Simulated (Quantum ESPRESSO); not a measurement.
**A series of single points on N**

System: N (8 atoms in the cell).
Method: Kohn-Sham DFT of a periodic cell, PBE, SSSP 1.3 efficiency PBE, no spin polarisation (Quantum ESPRESSO 7.5).

The 7 runs differ only in the geometry, by an even scaling of the cell at fixed fractional positions. The structure derives from a Materials Project entry.

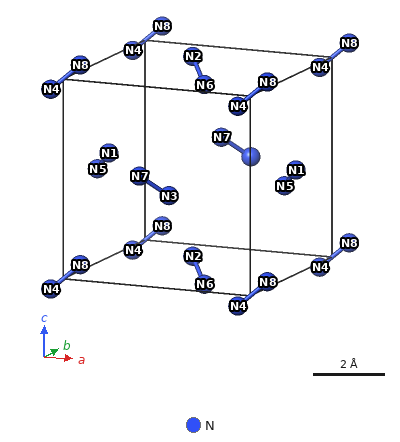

Figure 1. The structure of run 4 (ball-and-stick view of the cell of the calculation, seen slightly off an axis; atoms are numbered from 1 in the order of the input).

### Input of run 4
```
&CONTROL
  calculation = 'scf'
  prefix = 'pwscf'
  outdir = './tmp'
  pseudo_dir = './pseudo'
  tprnfor = .true.
  tstress = .true.
  disk_io = 'low'
/
&SYSTEM
  ibrav = 0
  nat = 8
  ntyp = 1
  ecutwfc = 60
  ecutrho = 480
  nbnd = 28
  occupations = 'smearing'
  smearing = 'fd'
  degauss = 0.00367493
/
&ELECTRONS
  conv_thr = 1.6d-09
  electron_maxstep = 120
  mixing_beta = 0.5
/
ATOMIC_SPECIES
N     14.0070 N.pbe-n-radius_5.UPF
CELL_PARAMETERS angstrom
   5.8151017200    0.0000000000    0.0000000000
   0.0000000000    5.8151017200    0.0000000000
   0.0000000000    0.0000000000    5.8151017200
ATOMIC_POSITIONS crystal
N      0.0458611400    0.4541388600    0.5458611400
N      0.4541388600    0.5458611400    0.0458611400
N      0.5458611400    0.0458611400    0.4541388600
N      0.9541388600    0.9541388600    0.9541388600
N      0.9360985600    0.5639014400    0.4360985600
N      0.5639014400    0.4360985600    0.9360985600
N      0.4360985600    0.9360985600    0.5639014400
N      0.0639014400    0.0639014400    0.0639014400
K_POINTS automatic
5 5 5 0 0 0
```

### File pp_density.in of run 4
```
&INPUTPP
  prefix = 'pwscf'
  outdir = './tmp'
  filplot = 'density.dat'
  plot_num = 0
/
&PLOT
  nfile = 1
  filepp(1) = 'density.dat'
  iflag = 3
  output_format = 6
  fileout = 'density.cube'
/
```

### File pp_potential.in of run 4
```
&INPUTPP
  prefix = 'pwscf'
  outdir = './tmp'
  filplot = 'potential.dat'
  plot_num = 11
/
&PLOT
  nfile = 1
  filepp(1) = 'potential.dat'
  iflag = 3
  output_format = 6
  fileout = 'potential.cube'
/
```

Command:
```bash
OMP_NUM_THREADS=1 pw.x -in pw.in > pw.out
OMP_NUM_THREADS=1 pp.x -in pp_density.in > pp_density.out
OMP_NUM_THREADS=1 pp.x -in pp_potential.in > pp_potential.out
```

Run 6 has the same physical settings and fractional positions; its lattice vectors (Å) are:
```
   5.891625    0.000000    0.000000
   0.000000    5.891625    0.000000
   0.000000    0.000000    5.891625
```

### Results, with one run withheld

```tsv
run	volume per atom (Å³)	free energy per atom, from the lowest run given (meV)	pressure (GPa)	gap on the mesh (eV)
1	23.105	21.76	4.61	7.61
2	23.597	9.66	2.90	7.55
3	24.088	2.56	1.36	7.49
4	24.580	0.00	−0.05	7.43
5	25.072	1.53	−1.31	7.38
6	25.563	?	?	?
7	26.055	15.44	−3.51	7.26
```

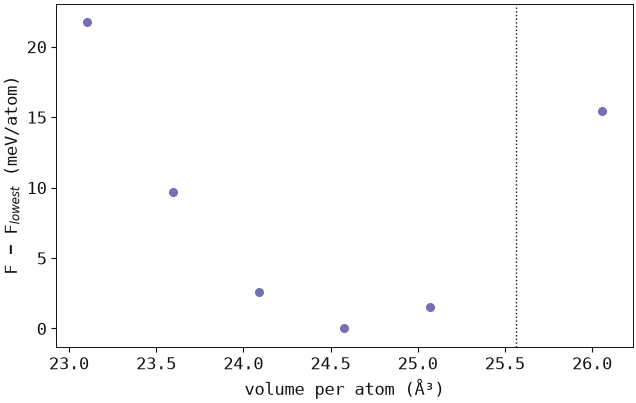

Figure 2. Free energy per atom of the runs given; the dotted line marks run 6.

What should run 6 give?

A cubic polynomial in V^(−2/3) (the Birch–Murnaghan form), fitted to the 6 runs given, misses them by at most 0.01 meV per atom. With x = V^(−2/3) − 0.11892 Å⁻², it reads F = 0.49987 + 1321.2 x + 8.2093e+05 x² − 4.0126e+05 x³ (meV per atom). At run 6 it gives 6.79 meV per atom, and the run itself gives 6.81. The slope of the fit gives a pressure −dF/dV of −2.28 GPa there, and the run prints −2.47 GPa. The two needn't agree exactly: the fit is approximate, and the printed stress carries an error of its own. The fit has its minimum at 24.634 Å³ per atom, where V d²F/dV² gives 66.3 GPa. Cell shape and fractional positions are held, so this is the stiffness under even scaling; the relaxed bulk modulus wasn't computed and can be far lower in a crystal of layers, chains or molecules like this one. The gap on the mesh goes, without turning, from 7.61 eV in run 1 to 7.26 eV in run 7; run 6 has 7.32 eV. These are gaps of this functional on this mesh, which can miss the band edges; they aren't the measured gap.

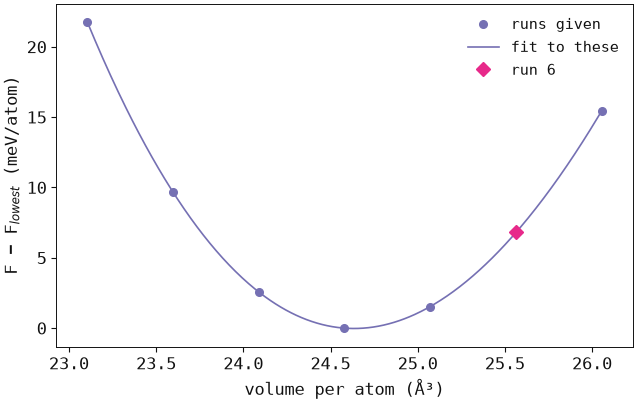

Figure 3. The fit and the withheld run.

### Some lines of the output (run 6)
```
[...]
     total energy              =    -161.51994074 Ry
     total energy              =    -161.52388411 Ry
     total energy              =    -161.53957730 Ry
     total energy              =    -161.53892345 Ry
     total energy              =    -161.53930888 Ry
     total energy              =    -161.53923485 Ry
     total energy              =    -161.53934139 Ry
     total energy              =    -161.53934383 Ry
     total energy              =    -161.53934361 Ry
     the Fermi energy is    -4.2347 ev
!    total energy              =    -161.53934380 Ry
     The total energy is F=E-TS. E is the sum of the following terms:
     Computing stress (Cartesian axis) and pressure
          total   stress  (Ry/bohr**3)                   (kbar)     P=      -24.71
```

Time and hardware: 7 timed runs behind this (PBE single point; inputs of 8 atoms) needed 66 to 89 s of wall time each (median 82 s), on one thread of Arm Neoverse V1. The hosts were shared with other jobs.
